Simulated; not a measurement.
The coordinates of a crystal:

```
Zr
1.0
     3.23279    0.00000    0.00000
    -1.61639    2.79968    0.00000
     0.00000    0.00000    5.16912
Zr
2
Cartesian
  0.0000 1.8665 1.2923
  1.6164 0.9332 3.8768
```

What crystal do these data define?

The element is zirconium. The atoms follow space group P6_3/mmc (No. 194); the Bravais lattice is primitive hexagonal. Structure type: hexagonal close-packed (Mg type). The cell holds two atoms. Around each Zr lie twelve Zr in an anticuboctahedral arrangement at 3.19 to 3.23 Å. The bonds build a three-dimensional framework.

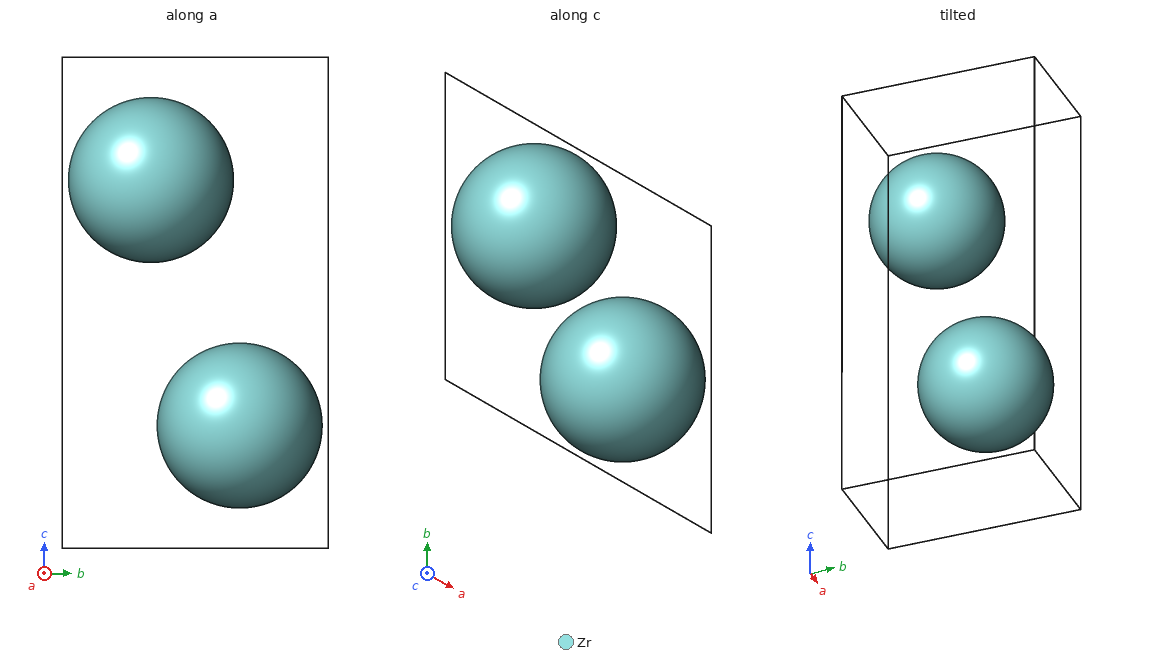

The figure gives a spheres-only picture of the atoms, viewed along the a axis, along the c axis and slightly off an axis. The conventional unit cell is outlined; an atom on or near a face, edge or corner is repeated at each equivalent position.

The initial geometry was a structure based on an entry of the Crystallography Open Database. The final geometry of a relaxation with DFT PBE, scalar-relativistic, plane waves, PAW is shown.

Time and hardware: a run of the PBE cell relaxation behind this (2 atoms in its input) took 11 s on 2 threads of Arm Neoverse V1, with a peak memory of 0.39 GiB. The host was shared, so the time is rough. The program was a development build.
